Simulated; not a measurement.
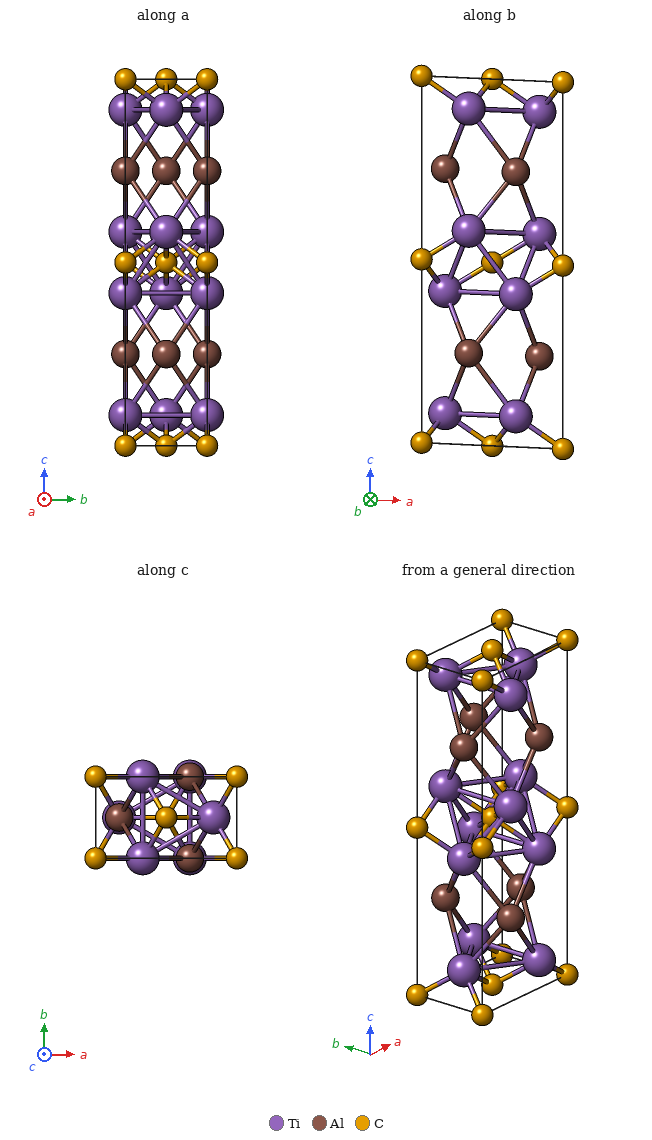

Ball-and-stick representation of a periodic structure, projected along the a axis, along the b axis, along the c axis and from a general direction. Thin lines show the conventional unit cell, with boundary atoms drawn in all their periodic places.

Find the formula by counting the atoms in the cell.

Ti2AlC. The cell holds 8 Ti, 4 Al, 4 C, counting shared atoms by their share.

To which lattice type does it belong?

Base-centred monoclinic.

Which of the 230 space groups is it?

C2/m (No. 12), with Ti on 4i, Ti on 4i, Al on 4i, C on 2a and C on 2c.

Starting structure: a structure listed in the Materials Project. The cell was then strained or its atoms displaced on purpose. It was run through an electronic-structure code as a DFT input.

Time and hardware: the r2SCAN single point behind this (8 atoms in its input) took 46 s of wall time on 2 threads of Arm Neoverse V2, with a peak memory of 1 GiB. The host was shared, so the time is rough. The program was a development build.
